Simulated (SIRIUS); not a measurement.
System: TlBiSe₂, space group R-3m (No. 166).

Starting cell:
```cif
data_structure
_symmetry_space_group_name_H-M 'P 1'
_symmetry_Int_Tables_number 1
_cell_length_a 7.9778
_cell_length_b 7.9778
_cell_length_c 7.9778
_cell_angle_alpha 31.137
_cell_angle_beta 31.137
_cell_angle_gamma 31.137
_cell_volume 120.46
loop_
_atom_site_label
_atom_site_type_symbol
_atom_site_fract_x
_atom_site_fract_y
_atom_site_fract_z
_atom_site_occupancy
Bi1 Bi 0.00000 0.00000 0.00000 1
Tl1 Tl 0.50000 0.50000 0.50000 1
Se1 Se 0.26120 0.26120 0.26120 1
Se2 Se 0.73880 0.73880 0.73880 1
```

Computed with SIRIUS 7.12.0: all-electron LAPW DFT, no spin polarisation; energies at scaled volumes of the given cell, shape and fractions fixed, counted from the fit's minimum, third-order Birch-Murnaghan fit. Level: PBE.

- k mesh: 7×7×7
- occupations: Fermi–Dirac
- smearing width: 0.05 eV
- potentials: all electron FP LAPW
- program settings: basis apw+lo standard, gk cutoff 3.5 1/bohr, pw cutoff 20 1/bohr

Describe the result: the energy against volume. The volume takes the values 28.31, 28.91, 29.51, 30.12, 30.72, 31.32, 31.92 Å³/atom.

A third-order Birch–Murnaghan fit gives V0 = 30.79 Å³/atom, B0 = 44.5 GPa and B′ = 4.3. The energy is 32.21 meV/atom at volume 28.31 Å³/atom and 5.42 meV/atom at 31.92 Å³/atom; the lowest computed point is at volume 30.72 Å³/atom (0.08 meV/atom), in a single well.

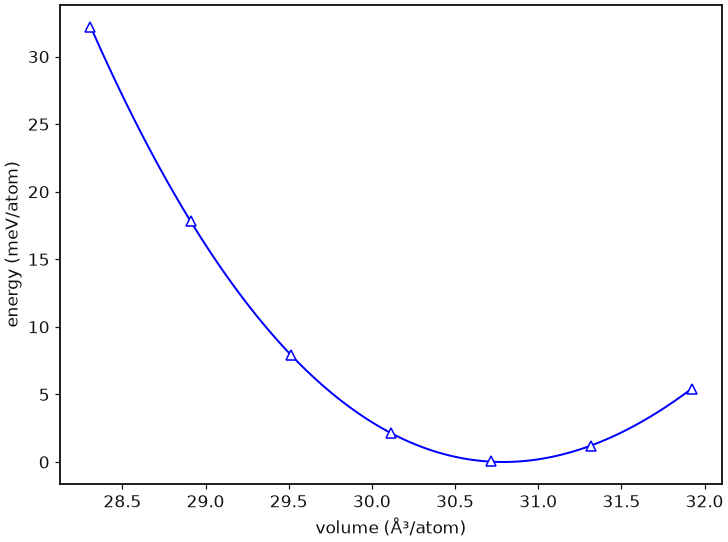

Limits of the calculation: spin-orbit coupling left out, heavy elements; shape and atomic fractions are frozen while scaling, which makes layered, chain and framework solids too stiff.

Cost: a run of the PBE equation of state behind this (4 atoms in its input) took 57 min (wall time) on 2 threads of Arm Neoverse V1. The host was shared with other jobs.
